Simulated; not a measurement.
Cell and atoms:

```
Ba Ti O
1.0
     3.96341    0.00000    0.00000
     0.00000    5.71549    0.00000
     0.00000    0.00000    5.74842
Ba Ti O
2 2 6
Cartesian
  0.0000 2.8577 2.9226
  0.0000 0.0000 0.0484
  1.9817 2.8577 0.1377
  1.9817 0.0000 3.0119
  0.0000 2.8577 5.6932
  1.9817 1.4684 1.3627
  1.9817 4.2471 1.3627
  0.0000 0.0000 2.8190
  1.9817 4.3261 4.2369
  1.9817 1.3894 4.2369
```

Summarise the structure in words.

This is BaTiO$_{3}$. The structure has Amm2 (No. 38) symmetry and a base-centred orthorhombic lattice. It has 10 atoms to the cell (2 Ba, 2 Ti, 6 O). The polyhedra are TiO6 octahedra; they share corners. The Ba atoms are each bonded to twelve O in a distorted cuboctahedral arrangement at 2.77 to 2.98 Å. Ti is coordinated by six O in a distorted octahedral arrangement at 1.85 to 2.21 Å. The neighbours of O are four Ba and two Ti in a distorted octahedral arrangement (2.77 to 2.98 Å to Ba, 1.85 to 2.21 Å to Ti). The bonds build a three-dimensional framework.

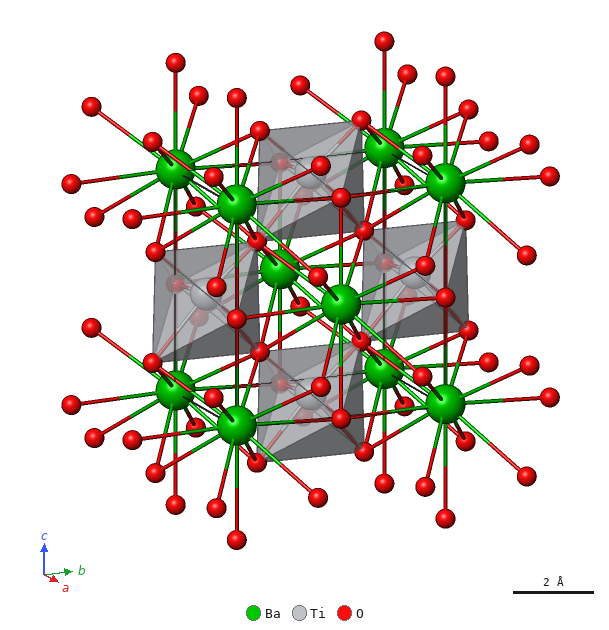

A polyhedral picture of a crystal structure, seen slightly off an axis. The frame is the conventional unit cell; atoms at its boundary are shown with their periodic copies. Some neighbours outside the box are added.

Its origin is a structure as deposited in the Crystallography Open Database. Earlier steps of the study may have refined or changed the cell and positions. The program was used for an electronic-structure calculation on it.

Cost: the HSE06 single point behind this (5 atoms in its input) took 48 s of wall time on 4 threads (processor not recorded). The command was `dft run input.yaml --threads 4 --pin off --max-ram 4608MiB --backend cpu --events-out ev --progress --plain --runs-dir out`. The program was a development build.
